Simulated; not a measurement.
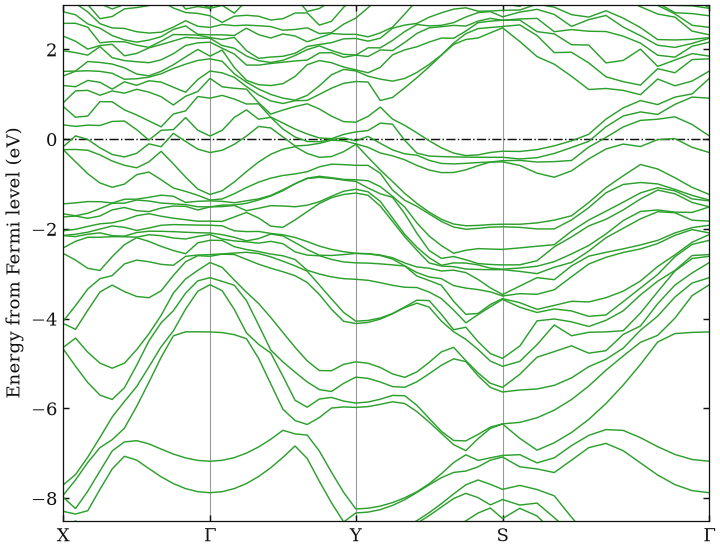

Band structure. Energies are counted from the Fermi level.

Question: Which system does the plot belong to?
A. a (101) slab cut from LiPt (P-6m2), ended by Li above and Pt below, 10 atoms in the cell; PBE+SOC
B. a (100) slab cut from HfN (Fm-3m), ended by HfN planes, 10 atoms in the cell; PBE
C. a (010) slab cut from HfSi₂ (Cmcm), ended by Hf above and Si below, 12 atoms in the cell; PBE

Answer: C. A metal: 4 bands cross the Fermi level along this path.

Level of theory: DFT PBE, scalar-relativistic, plane waves, PAW, no spin polarisation, 10×10×1 k mesh, 420 eV cutoff, Gaussian smearing of 0.1 eV.

Spin-orbit coupling is left out, which matters for Hf.

Run times: 3 timed runs behind this (inputs of 10 to 12 atoms) took 2.2 to 19 min of wall time each, on 2 threads of various Arm Neoverse and Intel Xeon processors. The hosts were shared, so the times are rough. The program was a development build.
